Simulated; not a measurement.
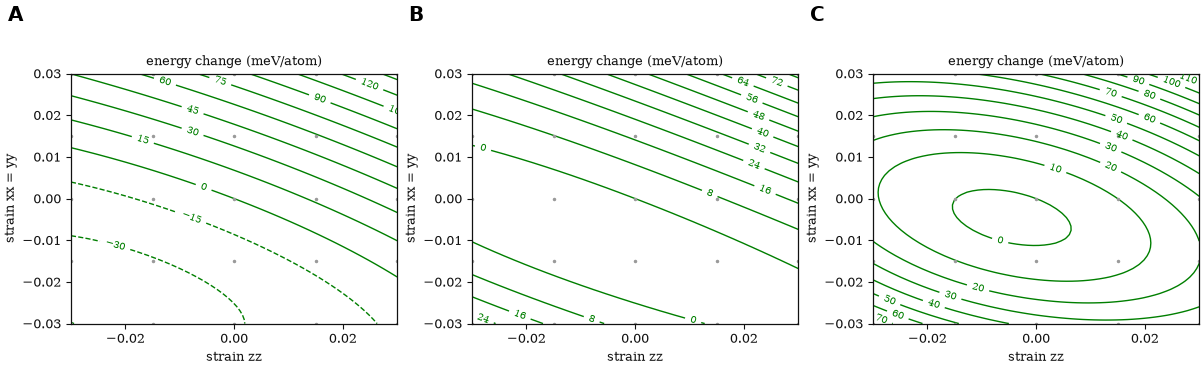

Each panel shows the map of the energy change over strain zz and strain xx = yy for one of these solids: CuPd, Pm-3m (No. 221), 13.3 Å³/atom; HfOs, Pm-3m (No. 221), 17.0 Å³/atom; V, Im-3m (No. 229), 13.9 Å³/atom.

How it was computed, with an electronic-structure code: biaxial strain in the xy plane and strain along z of a crystal, fractional coordinates fixed, by plane-wave density functional theory with PAW datasets, free energies less that of the undisturbed cell, pressure positive in compression. Level: PBEsol, no spin polarisation.

**Which panel belongs to which solid?**

A is V (energy change from −33 meV/atom to 141 meV/atom); B is CuPd (energy change from −4.83 meV/atom to 82.82 meV/atom); C is HfOs (energy change from 0 meV/atom to 120 meV/atom).

For CuPd, limits of the calculation: reference crystal is not relaxed.

For HfOs, limits of the calculation: reference crystal is not relaxed.

For V, limits of the calculation: reference crystal is not relaxed.

Time and hardware: 75 of the runs behind this (PBEsol single point) took 3.4 to 20 s of wall time each (median 9 s), on one thread of Arm Neoverse V1 or Arm Neoverse V2. The hosts were shared, and the program was a development build.
